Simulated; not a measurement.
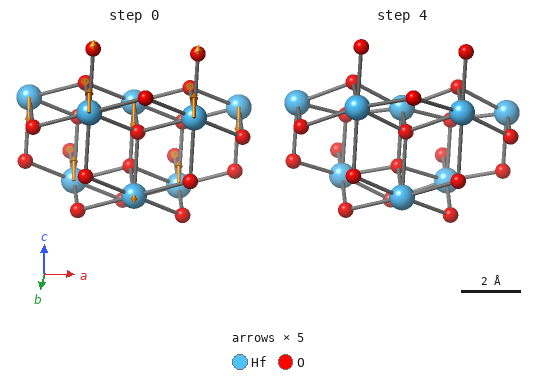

The structure of a slab of composition HfO₂ (cut from the Fm-3m phase) before (left) and after (right) a constrained relaxation, at one scale. The orange arrows give the displacements, magnified 5 times.

The picture is a ball-and-stick view of the atoms within 5.0 Å of the atom that moves most (axes of the 1 × 2 repeat of the cell, outlined in the plane, without the vacuum (origin shifted)), seen from a free direction.

Case: clean slab, lower half held. The slab is the (1 1 0) face of HfO2. 12 atoms are held fixed.

Method: DFT PBE+D3(BJ), scalar-relativistic, plane waves, PAW. Set-up: plane-wave cutoff 420 eV; k-point mesh 4 × 5 × 1; occupations gaussian; smearing width 0.05 eV; no spin polarisation; dipole correction; atoms relaxed in a fixed cell; force threshold 0.03 eV/Å; at most 70 steps.

Describe what moved and what it gained.

Answer. Over 4 geometry steps the energy falls by 1.467 eV per cell of the calculation. The largest force component left free by the constraints goes from 4.2 to 0.0087 eV/Å. The largest moves, 0.21 Å, are those of Hf atoms. By element the largest moves are Hf 0.21 Å, O 0.07 Å. The cell stays as it was. Near-neighbour distances that change, for instance: Hf–Hf 3.587 → 3.402 Å, Hf–O 2.197 → 2.027 Å, Hf–Hf 3.587 → 3.430 Å, Hf–O 2.197 → 2.349 Å. Among the angles between lasting bonds that change: O–Hf–O 180.0° → 166.2°, O–Hf–O 70.5° → 78.2°, O–Hf–O 109.5° → 116.5°. Cost: 8.4 min on 4 threads of Arm Neoverse V1, on a shared host, peak memory 4.1 GiB.
